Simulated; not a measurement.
Structure: AlN (slab), 36 atoms in the cell; a = 5.91 Å, b = 9.39 Å, c = 27.61 Å, α = 90.00°, β = 90.00°, γ = 105.35°.

DFT PBE, scalar-relativistic, plane waves, PAW, no spin polarisation, 6×4×1 k mesh, 420 eV cutoff.

What does the potential across the slab give for the work function?

The work function is 5.73 eV at the right face and 6.17 eV at the left. The vacuum level is 0.44 eV higher at the left than at the right, so the slab carries a dipole along its normal; the ramp in the vacuum, at or near the edge of the plot, is the dipole correction that keeps each side flat. The outermost atoms are 6.5 Å apart, which leaves 21.1 Å of vacuum in a cell 27.6 Å high.

The atoms aren't at rest in this cell (largest force 3.0 eV/Å), so the relaxed material can differ.

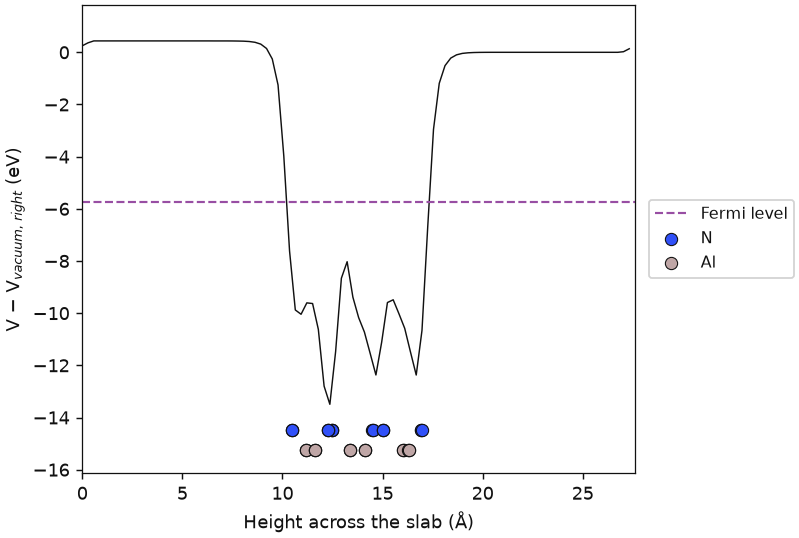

Plane-averaged electrostatic potential energy of an electron across the slab; circles at the bottom mark the heights of the atoms.

Run time: the PBE single point behind this (36 atoms in its input) needed 1.9 min (wall time) on 4 threads of Intel Xeon Platinum 8259CL (Skylake/Cascade Lake), with a peak memory of 4 GiB. The host was shared, so the time is rough. The program was a development build.
